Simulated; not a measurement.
System: Si₂W, space group P6_222 (No. 180).

Structure:
```yaml
crystal:
  lattice:
    - [4.57609, 0.00000, 0.00000]
    - [-2.28804, 3.96301, 0.00000]
    - [0.00000, 0.00000, 6.60331]
  atoms:
    - { symbol: Si, position: [0.83618, 0.67236, 0.50000] }
    - { symbol: Si, position: [0.16382, 0.83618, 0.83333] }
    - { symbol: Si, position: [0.67236, 0.83618, 0.16667] }
    - { symbol: Si, position: [0.16382, 0.32764, 0.50000] }
    - { symbol: Si, position: [0.83618, 0.16382, 0.83333] }
    - { symbol: Si, position: [0.32764, 0.16382, 0.16667] }
    - { symbol: W, position: [0.00000, 0.50000, 0.16667] }
    - { symbol: W, position: [0.50000, 0.50000, 0.83333] }
    - { symbol: W, position: [0.50000, 0.00000, 0.50000] }
```

Calculation: homogeneous strain of a crystal along one Voigt pattern with engineering shear, fractional coordinates fixed, by plane-wave density functional theory with PAW datasets, free energies less that of the undisturbed cell, pressure positive in compression; scalar-relativistic. Level: PBEsol, no spin polarisation.

wave cutoff 420 eV; k mesh 12×12×6; occupations Gaussian; smearing width 0.15 eV; k shift (0, 0, 0) (mesh steps); start relaxed; strain pattern (1, 0, 0, 0, 0, 0) (xx yy zz yz xz xy with engineering shear).

What does the calculation give for the energy change, tensile stress summed over the strain pattern and pressure against strain? The strain takes the values −0.1000, −0.0750, −0.0500, −0.0250, 0.0000, 0.0250, 0.0500, 0.0750, 0.0875, 0.1000.

The energy rises on both sides of the starting structure, which is therefore the lowest of these points. The energy change is 249 meV/atom at strain −0.1000 and 140 meV/atom at 0.1000; the lowest computed point is at strain 0.0000 (0 meV/atom), and no other minimum shows. The tensile stress summed over the strain pattern rises from −68.2 GPa at strain −0.1000 to 28.7 GPa at 0.1000, and changes sign near 0.000. The pressure falls from 33.9 GPa at strain −0.1000 to −15.5 GPa at 0.1000, and changes sign near 0.000.

```
 strain  energy change (meV/atom)  tensile stress summed over the strain pattern (GPa)  pressure (GPa)
-0.1000                       249                                                -68.2            33.9
-0.0750                       131                                                -46.4            23.1
-0.0500                        54                                                -28.0            14.0
-0.0250                        13                                                -12.6             6.3
 0.0000                         0                                                  0.0             0.0
 0.0250                        11                                                 10.2            -5.2
 0.0500                        41                                                 18.2            -9.4
 0.0750                        85                                                 24.3           -12.8
 0.0875                       112                                                 26.7           -14.2
 0.1000                       140                                                 28.7           -15.5
```

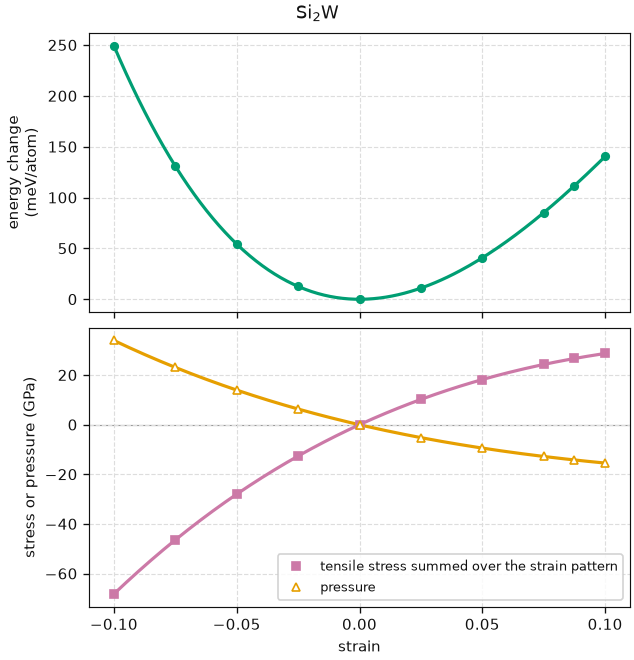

Run times: 10 of the runs behind this (PBEsol single point; inputs of 9 atoms) took 12 to 50 s of wall time each (median 31 s), on 2 threads of Intel Xeon Platinum 8175M (Skylake/Cascade Lake). Launch command: `dft run input.yaml --threads 2 --pin off --max-ram 5120MiB --backend cpu --events-out ev --progress --plain --runs-dir out`. The hosts were shared, and the program was a development build.
